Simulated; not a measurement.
A structure file:

```cif
data_structure
_symmetry_space_group_name_H-M 'P 1'
_symmetry_Int_Tables_number 1
_cell_length_a 5.6493
_cell_length_b 5.6493
_cell_length_c 5.6493
_cell_angle_alpha 90.000
_cell_angle_beta 90.000
_cell_angle_gamma 90.000
_cell_volume 180.30
loop_
_atom_site_label
_atom_site_type_symbol
_atom_site_fract_x
_atom_site_fract_y
_atom_site_fract_z
_atom_site_occupancy
Al1 Al 0.00000 0.00000 0.00000 1
As1 As 0.25000 0.25000 0.25000 1
Al2 Al 0.00000 0.50000 0.50000 1
As2 As 0.25000 0.75000 0.75000 1
Al3 Al 0.50000 0.00000 0.50000 1
As3 As 0.75000 0.25000 0.75000 1
Al4 Al 0.50000 0.50000 0.00000 1
As4 As 0.75000 0.75000 0.25000 1
```

**Summarise the structure in words.**

The structure is one of AlAs. The atoms follow space group F-43m (No. 216); the Bravais lattice is face-centred cubic. This arrangement goes by the name zinc blende (sphalerite type). Counting shared atoms by their share gives 4 Al, 4 As, or 8 atoms. The polyhedra are AlAs4 tetrahedra; they share corners. Each Al atom is coordinated by four As in a tetrahedral arrangement at 2.45 Å. Each As atom has four Al in a tetrahedral arrangement at 2.45 Å around it. The bonds build a three-dimensional framework.

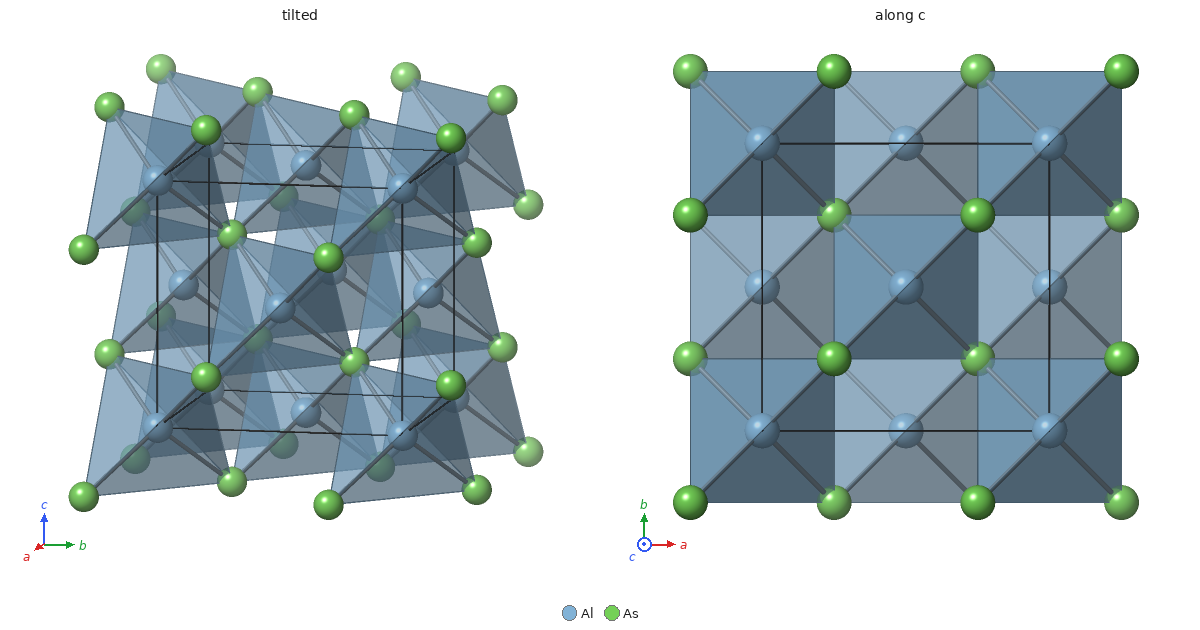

Crystal structure, polyhedral style, seen slightly off an axis and along the c axis. The conventional unit cell is drawn as a box. Some neighbours outside the box are added. Colours: aluminium light blue, arsenic green.

It goes back to a structure as deposited in the Crystallography Open Database. It was relaxed with the program, DFT PBEsol, scalar-relativistic, plane waves, PAW under a constraint or pressure on the cell, so some stress remains.

Timing: the PBEsol cell relaxation behind this (2 atoms in its input) took 8.1 s of wall time on one thread of Intel Xeon Platinum 8375C (Ice Lake), with a peak memory of 0.37 GiB. The command was `dft run input.yaml --threads 1 --pin off --max-ram 3072MiB --backend cpu --events-out ev --progress --plain --runs-dir out`. The host was shared with other jobs. The program was a development build.
